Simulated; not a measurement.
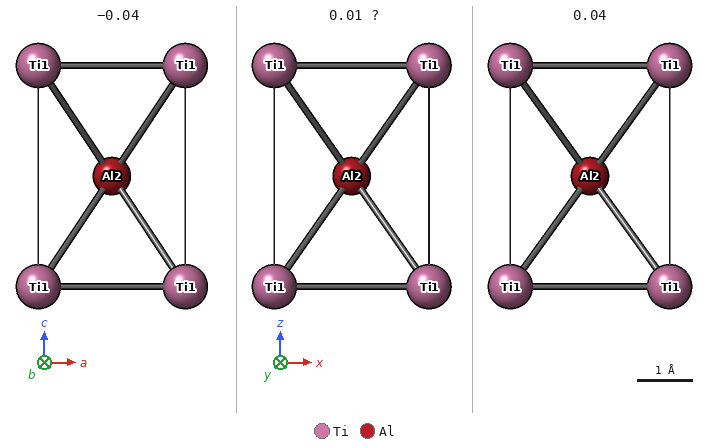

A scan of crystalline TiAl (P4/mmm): the cell is strained along x alone, with the atoms kept at their fractional coordinates. x, y and z are the Cartesian axes of the input. A ball-and-stick model of the cell of the calculation, seen along the b axis.

Computed with DFT PBEsol, scalar-relativistic, plane waves, PAW. Set-up: plane-wave cutoff 420 eV; k-point mesh 22 × 22 × 16; occupations gaussian; smearing width 0.15 eV; no spin polarisation. Energies (free energies at the smearing named) are counted from the relaxed crystal.

```csv
strain,energy change (meV/atom)
−0.040,17.8
−0.030,9.8
−0.020,4.3
0.000,0.0
0.010,?
0.030,8.3
0.040,14.5
```

Q: Estimate the missing energy from the other rows, and compare with the calculation.

A: A straight line between the two neighbours gives 2.8 meV/atom. A cubic through the four nearest rows (−0.020, 0.000, 0.030, 0.040) gives, with Lagrange weights, (−0.1000)(4.3) + (0.7500)(0.0) + (0.6000)(8.3) + (−0.2500)(14.5) = 0.9 meV/atom. The calculation gives 1.0 meV/atom, so the cubic is 0.1 meV/atom too low and the straight line 1.8 meV/atom too high, as the curve bends upwards here.

The whole profile:

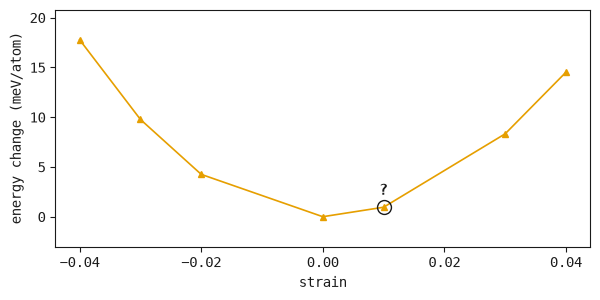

Time and hardware: 7 of the runs behind this (PBEsol single point; inputs of 2 atoms) took 17 to 31 s of wall time each (median 26 s), on one thread of Intel Xeon Platinum 8375C (Ice Lake). Launch command: `dft run input.yaml --threads 1 --pin off --max-ram 2560MiB --backend cpu --events-out ev --progress --plain --runs-dir out`. The hosts were shared, and the program was a development build.
